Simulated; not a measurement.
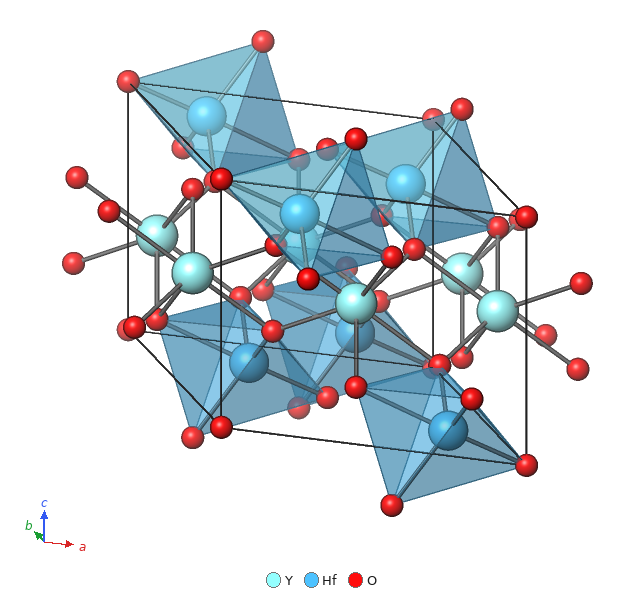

Structure drawing (polyhedral), viewed slightly off an axis. Thin lines show the conventional unit cell, with boundary atoms drawn in all their periodic places. Some atoms of the next cells are drawn as well.

Y₂Hf₂O₇, space group C2/m (No. 12), a = 6.885 Å, b = 9.471 Å, c = 5.536 Å, α = 90.00°, β = 99.95°, γ = 90.00°. The model was built from a structure listed in the Materials Project. Earlier steps of the study, as a rule a relaxation of our own, may have changed the cell and positions, so they can lie some per cent off the listed ones. It went into a calculation with the program.

This one geometry was computed with an electronic-structure code (DFT, plane waves, PAW) at five levels of theory: PBE with spin-orbit coupling, PBE, HSE06, r2SCAN and PBE0. It was relaxed beforehand with r2SCAN.

> Which level gives the highest pressure at this volume, and what does that say about its equilibrium volume?

Highest: PBE with spin-orbit coupling (2.7 GPa) and PBE (2.8 GPa), which points to the largest equilibrium volume. Lowest, with the smallest volume: HSE06 (-0.2 GPa), r2SCAN (0.0 GPa) and PBE0 (-0.2 GPa). Levels within 0.5 GPa of each other can't be told apart.

> How does the band gap change with the level of theory?

PBE: a gap of 4.45 eV, indirect; PBE with spin-orbit coupling: a gap of 4.45 eV, indirect; r2SCAN: a gap of 4.90 eV, indirect; HSE06: a gap of 5.92 eV, indirect; PBE0: a gap of 6.65 eV, indirect.

> Collect the results in a table.

| level | cutoff (eV) | k-mesh of the run's cell | gap (eV) | pressure (GPa) |
| --- | --- | --- | --- | --- |
| PBE with spin-orbit coupling | 420 | 6×6×6 | 4.45 | 2.7 |
| PBE | 420 | 6×6×6 | 4.45 | 2.8 |
| HSE06 | 420 | 4×4×4 | 5.92 | -0.2 |
| r2SCAN | 500 | 6×6×6 | 4.90 | 0.0 |
| PBE0 | 420 | 4×4×4 | 6.65 | -0.2 |

Gaps are taken on the k-mesh, the band path or extra points of each run.

Timing: 5 timed runs behind this (inputs of 11 atoms) took 12 to 92 s of wall time each (median 22 s), on one NVIDIA H100 GPU, with 2 threads of AMD EPYC 7R13 (Zen 3). Of these: r2SCAN single point, 12 s; PBE band structure, 17 s; PBE0 single point, 78 s; HSE06 single point, 92 s. The times give a sense of scale, and aren't a controlled comparison. The hosts were shared with other jobs. The program was a development build.
